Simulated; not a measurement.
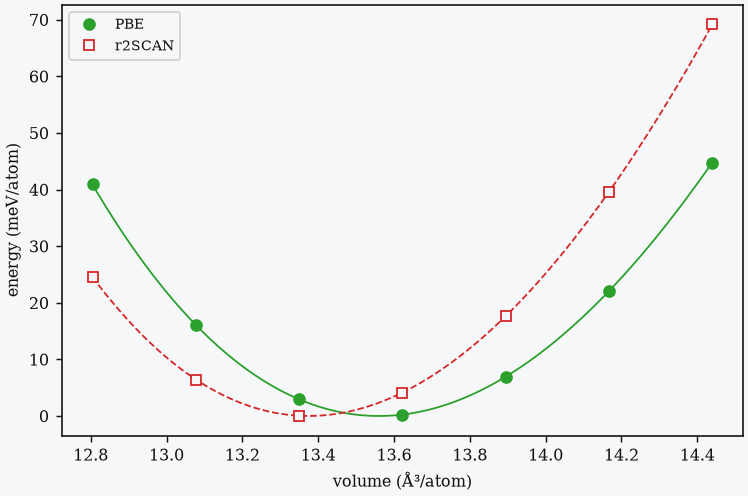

The figure shows the energy against volume, with one curve for each functional, for Ta₂N (space group P-3m1).

Calculation: plane-wave DFT, no spin polarisation; energies at scaled volumes of the given cell, shape and fractions fixed, counted from the fit's minimum, third-order Birch-Murnaghan fit. All runs: no spin polarisation.

- k mesh: 10×10×6
- occupations: Fermi–Dirac
- smearing width: 0.05 eV
- potentials: built-in PAW

Settings that differ: PBE: density cutoff 1680 eV, wave cutoff 420 eV; r2SCAN: density cutoff 2000 eV, wave cutoff 500 eV.

Q: Order the curves by fitted equilibrium volume, smallest first.

A: r2SCAN 13.375, PBE 13.560 Å³/atom.

Q: Order the curves by fitted bulk modulus, smallest first.

A: PBE 281.3, r2SCAN 299.5 GPa.

Limits of the calculation: the atomic fractions, and in a volume scan the shape, are frozen while scaling, which makes layered, chain and framework solids too stiff.

The computed values:

PBE:
```csv
volume (Å³/atom),energy (meV/atom)
12.80,40.92
13.08,16.13
13.35,2.96
13.62,0.24
13.89,6.92
14.17,22.04
14.44,44.75
```

r2SCAN:
```csv
volume (Å³/atom),energy (meV/atom)
12.80,24.50
13.08,6.43
13.35,0.04
13.62,4.14
13.89,17.66
14.17,39.64
14.44,69.20
```

Wall time of the runs with 3 atoms in the input: PBE single point (7 runs), 1.1 to 2.1 s each; r2SCAN single point (7 runs), 3.9 to 4.5 s each; PBE equation of state, 11 s; r2SCAN equation of state, 30 s. They ran on 2 threads of AMD EPYC 7R13 (Zen 3). The times give a sense of scale, and aren't a controlled comparison. The hosts were shared, and the program was a development build.
